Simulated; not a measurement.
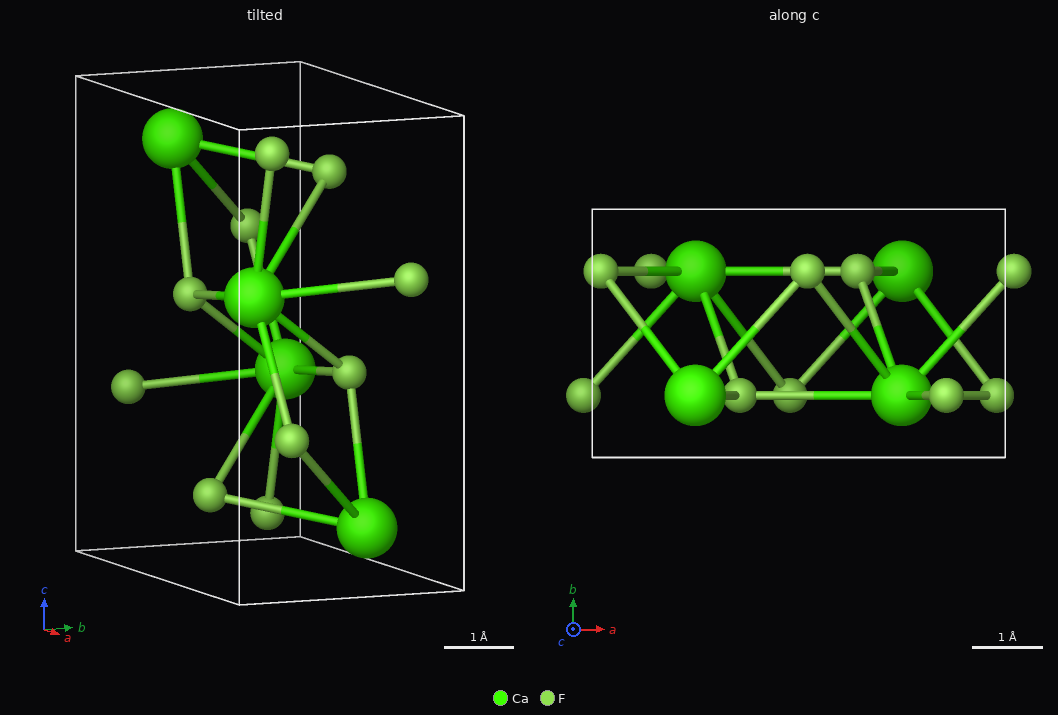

Drawn in the ball-and-stick manner and seen slightly off an axis and along the c axis. The parallelepiped is the conventional unit cell.

CaF$_{2}$, space group Pnma (No. 62), a = 5.927 Å, b = 3.563 Å, c = 6.972 Å, α = 90.00°, β = 90.00°, γ = 90.00°. Its origin is a structure listed in the Materials Project. Earlier steps of the study, as a rule a relaxation of our own, may have changed the cell and positions, so they can lie some per cent off the listed ones. A calculation with the program used it as input.

This one geometry was computed with an electronic-structure code (DFT, plane waves, PAW) at four levels of theory: PBE0, r2SCAN, PBE and HSE06. It was relaxed beforehand with r2SCAN.

Q: Which level gives the highest pressure at this volume, and what does that say about its equilibrium volume?

A: Highest: PBE (3.9 GPa), which points to the largest equilibrium volume. Lowest, with the smallest volume: r2SCAN (0.0 GPa). Levels within 0.5 GPa of each other can't be told apart.

Q: How does the band gap change with the level of theory?

A: PBE: a gap of 7.84 eV, direct; r2SCAN: a gap of 8.73 eV, direct; HSE06: a gap of 10.02 eV, direct; PBE0: a gap of 10.77 eV, direct.

Q: Collect the results in a table.

A:
| level | cutoff (eV) | k-mesh of the run's cell | gap (eV) | pressure (GPa) |
| --- | --- | --- | --- | --- |
| PBE0 | 420 | 4×4×2 | 10.77 | 1.4 |
| r2SCAN | 500 | 4×8×4 | 8.73 | 0.0 |
| PBE | 420 | 4×8×4 | 7.84 | 3.9 |
| HSE06 | 420 | 4×4×2 | 10.02 | 1.6 |

Gaps are taken on the k-mesh, the band path or extra points of each run.

Wall-clock times with 12 atoms in the input: r2SCAN single point, 5.2 s; PBE band structure, 5.8 s; HSE06 single point, 31 s; PBE0 single point, 32 s. They ran on one NVIDIA H100 GPU, with 2 threads of AMD EPYC 7R13 (Zen 3). Each time covers all that its run computed. The hosts were shared, and the program was a development build.
